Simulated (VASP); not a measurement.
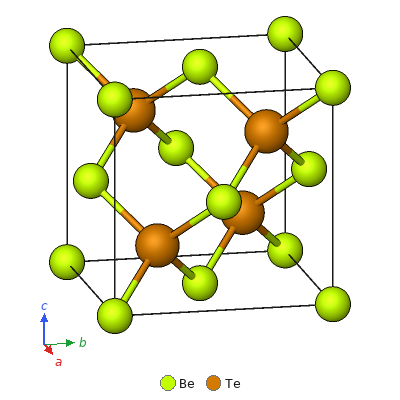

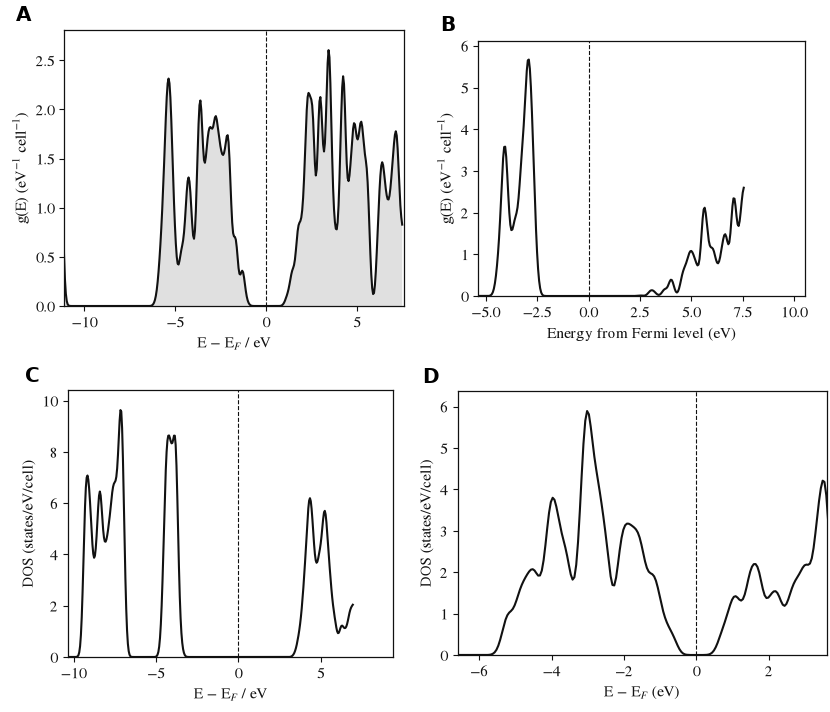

The first picture shows a structure, the second four computed total densities of states of different materials (energies from the Fermi level, put mid-gap where there is a gap; curves built from the levels of the k mesh are broadened by Gaussians of 0.3 to 0.4 eV). The structure was calculated with DFT, PBE, plane waves, PAW (VASP).

**Which plot belongs to the structure shown?**

A. The structure is BeTe, space group F-43m, 2 atoms in the cell, zincblende type, hydrostatic strain +3.0%, and the calculation gives a gap of 2.2 eV. The others: B is NaCl, space group Fm-3m (No. 225), 2 atoms in the cell, rocksalt type (PBEsol, gap 5.0 eV); C is CO2, space group Cmce, 6 atoms in the cell, hydrostatic strain −3.7% (PBE, gap 6.8 eV); D is HfS2, space group P-3m1 (No. 164), 3 atoms in the cell, 1T (CdI2) bulk type, uniaxial (z) strain +4.0% (PBE, gap 1.2 eV).

Wall time of the runs: PBEsol single point (2 atoms), 17 s; PBE single point (3 runs, 2 to 6 atoms), 11 to 85 s each. They ran on one MPI rank of Intel Xeon Platinum 8488C. Launch command: `mpirun -np 1 vasp_std`. The times give a sense of scale, and aren't a controlled comparison. The hosts were shared with other jobs.
